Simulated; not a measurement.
Here is a crystal structure:

```xyz
4
Lattice="3.3606 0.0000 0.0000 -1.6803 2.9104 0.0000 0.0000 0.0000 9.1662" Properties=species:S:1:pos:R:3 pbc="T T T"
Sn    0.0000    1.9403    9.1136
Sn    1.6803    0.9701    4.5305
O     0.0000    1.9403    3.4899
O     1.6803    0.9701    8.0730
```

Work out the structure from the coordinates.

Answer. The stoichiometry is SnO. It is primitive hexagonal, space group P6_3mc (No. 186). With Z = 2, the cell contains 2 Sn, 2 O. Sn is surrounded by three O in a trigonal pyramidal arrangement at 2.20 Å. Around each O lie three Sn in a trigonal pyramidal arrangement at 2.20 Å. The contacts within bonding distance build SnO layers parallel to (001).

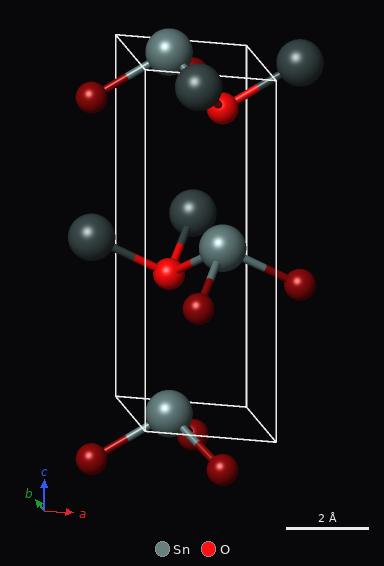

Drawn in the ball-and-stick manner and seen slightly off an axis. The lines enclose the conventional unit cell; boundary atoms appear with their images. Atoms of adjacent cells appear where they bond to atoms in the box, in fainter colours. Colours: tin teal, oxygen red.

It derives from a structure listed in the Materials Project, with elements exchanged, so it need not be a known form of the compound. Relaxation method: DFT PBE, scalar-relativistic, plane waves, PAW.

The PBE cell relaxation behind this (4 atoms in its input) took 57 s of wall time on one thread of Arm Neoverse V2, with a peak memory of 0.38 GiB. The command was `dft run input.yaml --threads 1 --pin off --max-ram 2560MiB --backend cpu --events-out ev --progress --plain --runs-dir out`. The host was shared, so the time is rough. The program was a development build.
